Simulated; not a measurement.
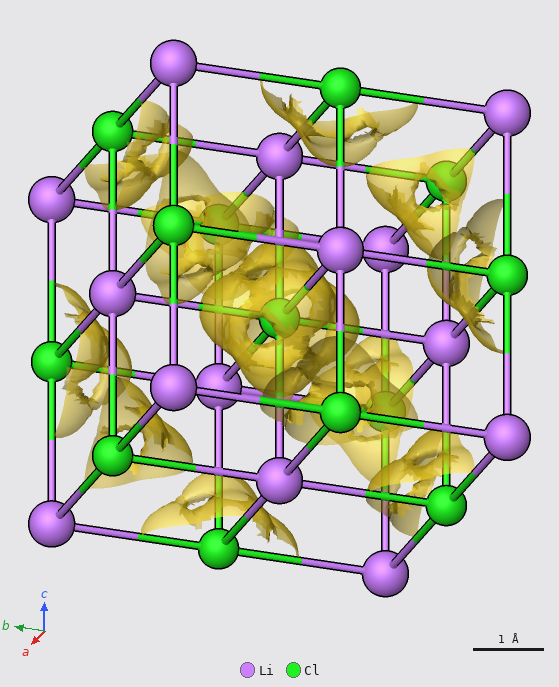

Figure. LiCl. Density of the crystal less the sum of free-atom densities: yellow surfaces at +0.03, none at −0.03 e/Å³, in the conventional cell seen at an oblique angle (the regions close to the nuclei are left out). Cores are masked to 0.8 Å (Li) and 0.7 Å (Cl).

Space group Fm-3m.

The calculation used DFT PBE, scalar-relativistic, plane waves, PAW.

The plotted fields are those of the smooth pseudo-waves, so they aren't physical inside the PAW spheres.

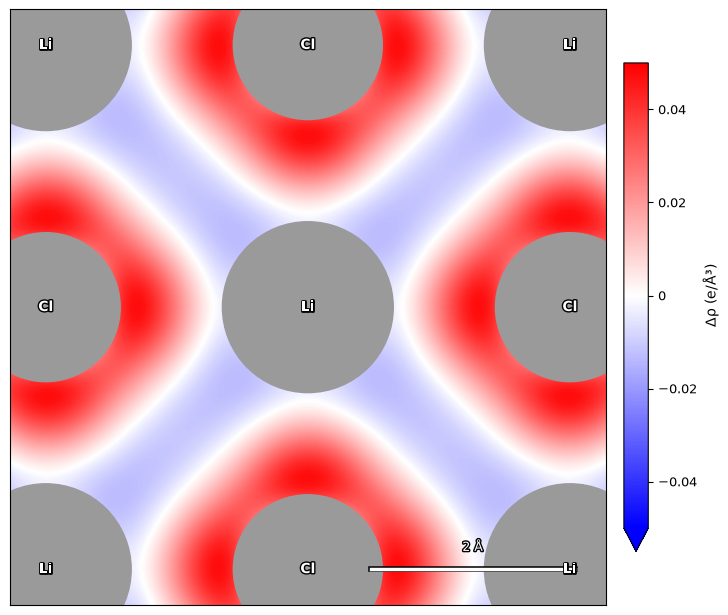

The same field as a map on the (100) plane of the conventional cell, with grey discs over the atomic cores.

> Where does charge go when the atoms form this crystal?

Cl–Li (2.56 Å): Δρ is +0.02 e/Å³ at the midpoint. Over the whole cell, outside the masked cores, the largest gain, 0.05 e/Å³, lies 0.9 Å from a chlorine nucleus, and the largest loss, 0.019 e/Å³, lies 2.2 Å from a lithium nucleus and 2.2 Å from a chlorine one. The rearranged charge, half the integral of |Δρ|, is about 0.12 e an atom. Bader charges: Li +0.90 and Cl −0.90 e.

> Does the calculation give a gap?

It is gapped, with a Kohn–Sham gap of 6.3 eV on the k-point mesh.

Run time: the run behind this (2 atoms in its input) needed 7.9 s on one thread of Arm Neoverse V1, with a peak memory of 0.28 GiB. The command was `dft run input.yaml --threads 1 --pin off --max-ram 3072MiB --backend cpu --events-out ev --progress --plain --runs-dir out`. The host was shared, so the time is rough. The program was a development build.
